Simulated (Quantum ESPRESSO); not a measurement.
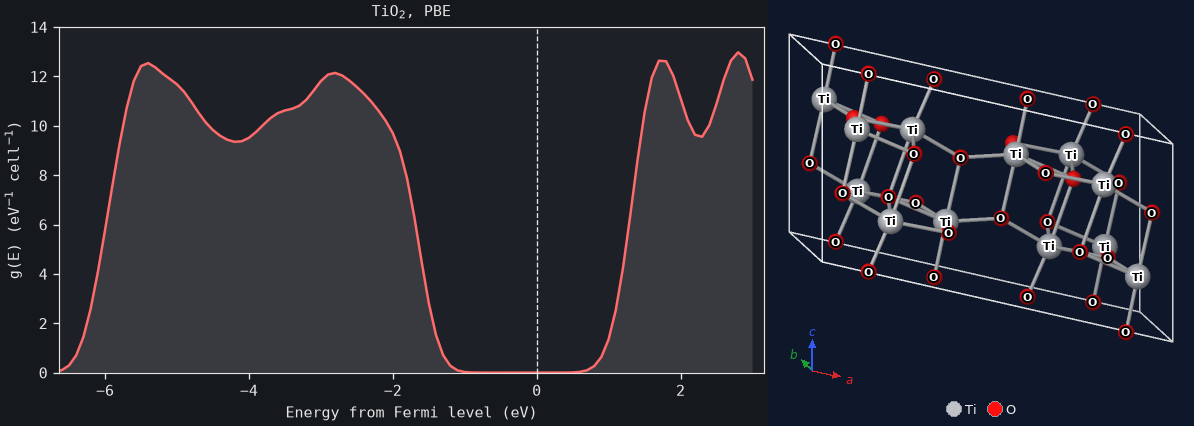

Density of states, beside the structure. Energies are counted from the Fermi level. The DOS curve is built from the levels of the k mesh with Gaussians 0.55 eV wide, which also blur the band edges; ripples of that width can come from the mesh.

System: TiO₂, space group C2/m (No. 12), 12 atoms in the primitive cell.

```cif
data_structure
_symmetry_space_group_name_H-M 'C2/m'
_symmetry_Int_Tables_number 12
_cell_length_a 12.3072
_cell_length_b 3.7669
_cell_length_c 6.6162
_cell_angle_alpha 90.000
_cell_angle_beta 106.945
_cell_angle_gamma 90.000
_cell_volume 293.41
loop_
_atom_site_label
_atom_site_type_symbol
_atom_site_symmetry_multiplicity
_atom_site_Wyckoff_symbol
_atom_site_fract_x
_atom_site_fract_y
_atom_site_fract_z
_atom_site_occupancy
Ti1 Ti 4 i 0.90007 0.00000 0.28960 1
Ti2 Ti 4 i 0.69529 0.50000 0.28376 1
O1 O 4 i 0.86193 0.50000 0.29340 1
O2 O 4 i 0.76349 0.50000 0.65250 1
O3 O 4 i 0.86719 0.00000 0.99529 1
O4 O 4 i 0.94165 0.00000 0.63002 1
```

Quantum ESPRESSO 7.5; PBE, GBRV 1.5 PBE, no spin polarisation, no spin-orbit coupling, 8×8×4 k mesh, 612 eV cutoff.

> Metal or insulator, going by the density of states?

There is a gap; over the k points computed it is 2.74 eV (indirect; the smallest direct gap on the k mesh is 2.92 eV).

LDA, GGA and most meta-GGA functionals understate gaps. The usual form of TiO2 is rutile or anatase.

The PBE band structure behind this (12 atoms in its input) needed 13 min of wall time on 2 MPI ranks of Arm Neoverse V2. The host was shared with other jobs.
